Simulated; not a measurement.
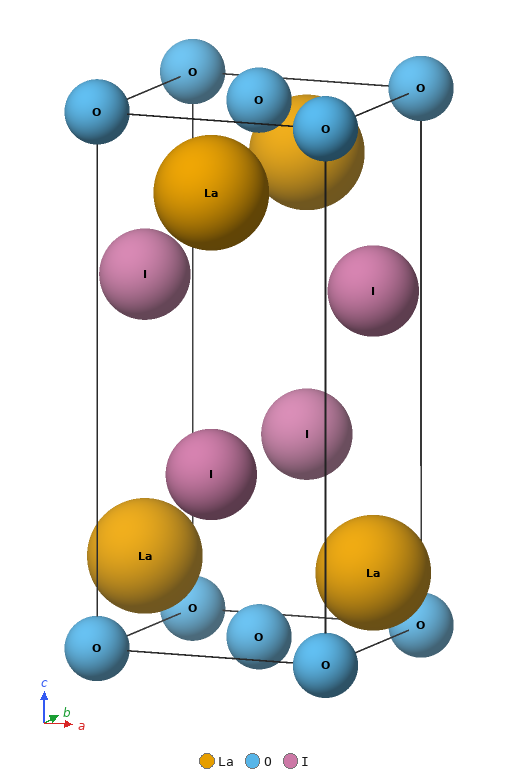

Spheres-only drawing of the structure, looking slightly off an axis. Thin lines show the simulation cell, with boundary atoms drawn in all their periodic places.

```xyz
6
Lattice="4.1569 0.0000 0.0000 0.0000 4.1569 0.0000 0.0000 0.0000 9.1543" Properties=species:S:1:pos:R:3 pbc="T T T"
La    0.0000    2.0784    1.2358
La    2.0784    0.0000    7.9185
O     0.0000    0.0000    0.0000
O     2.0784    2.0784    0.0000
I     0.0000    2.0784    6.0418
I     2.0784    0.0000    3.1125
```

The calculation used DFT, PAW plane waves, PBE, with a plane-wave cutoff of 420 eV, k-point mesh 6×6×3, Methfessel-Paxton smearing of 0.016 eV, no spin polarisation.

### What are the atomic charges by Bader's partition?

La +1.99 e; I -0.68 e; O -1.31 e.

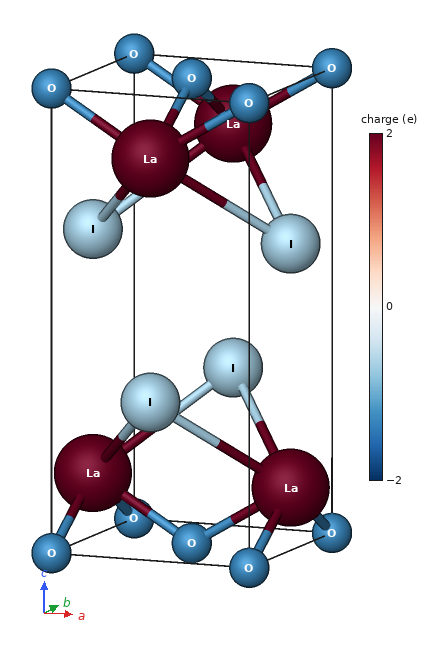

The atoms coloured by those charges.

Provenance: a structure as deposited in the Crystallography Open Database, scaled to 100.9 % of the listed volume; not relaxed. The program was used for an electronic-structure calculation on it.

At this level of theory the cell isn't at rest (forces up to 0.7 eV/Å), so its distances can differ from those at equilibrium, the more so the softer the solid.

Time and hardware: the run behind this (6 atoms in its input) took 39 s on one thread (processor not recorded). The program was a development build.
